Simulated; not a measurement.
Start from this file.

```yaml
crystal:
  lattice:
    - [4.80564, 0.00000, 0.00000]
    - [-2.40282, 4.16181, 0.00000]
    - [0.00000, 0.00000, 25.99528]
  atoms:
    - { symbol: Ta, position: [0.50000, 0.00000, 0.28851] }
    - { symbol: Si, position: [0.84109, 0.68217, 0.28851] }
    - { symbol: Si, position: [0.15891, 0.31783, 0.28851] }
    - { symbol: Ta, position: [0.00000, 0.50000, 0.37311] }
    - { symbol: Si, position: [0.68217, 0.84109, 0.37311] }
    - { symbol: Si, position: [0.31783, 0.15891, 0.37311] }
    - { symbol: Ta, position: [0.50000, 0.50000, 0.45770] }
    - { symbol: Si, position: [0.15891, 0.84109, 0.45770] }
    - { symbol: Si, position: [0.84109, 0.15891, 0.45770] }
    - { symbol: Ta, position: [0.50000, 0.00000, 0.54230] }
    - { symbol: Si, position: [0.84109, 0.68217, 0.54230] }
    - { symbol: Si, position: [0.15891, 0.31783, 0.54230] }
    - { symbol: Ta, position: [0.00000, 0.50000, 0.62689] }
    - { symbol: Si, position: [0.68217, 0.84109, 0.62689] }
    - { symbol: Si, position: [0.31783, 0.15891, 0.62689] }
    - { symbol: Ta, position: [0.50000, 0.50000, 0.71149] }
    - { symbol: Si, position: [0.15891, 0.84109, 0.71149] }
    - { symbol: Si, position: [0.84109, 0.15891, 0.71149] }
```

### Describe what this structure looks like.

Chemical formula TaSi2. Counting shared atoms by their share gives 6 Ta, 12 Si, or 18 atoms. Neighbours within bonding distance: Ta 8 to 10 (mean 9.3) and Si 6 to 8 (mean 7.3). Some metal-metal contacts may not be counted.

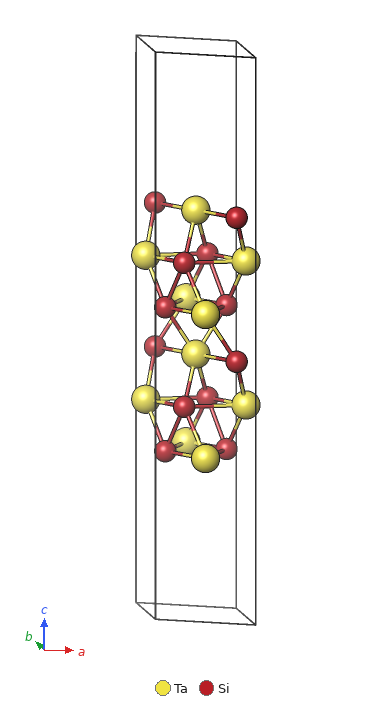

Shown here is a ball-and-stick view of the crystal, taken slightly off an axis. The outline marks the simulation cell.

Provenance: a structure based on an entry of the Crystallography Open Database, from which, or from its relaxed cell, a slab was cut. Earlier steps of the study, as a rule a relaxation of our own, may have changed the cell and positions, so they can lie some per cent off the listed ones. It was run through an electronic-structure code as a DFT input.

At this level of theory the run's own cell isn't at rest (forces up to 1.3 eV/Å), so its distances can differ from those at equilibrium, the more so the softer the solid.

Time and hardware: the PBE single point behind this (18 atoms in its input) needed 2.2 min of wall time on 2 threads of Arm Neoverse V2, with a peak memory of 1.6 GiB. The command was `dft run input.yaml --threads 2 --pin off --max-ram 5120MiB --backend cpu --events-out ev --progress --plain --runs-dir out`. The host was shared with other jobs. The program was a development build.
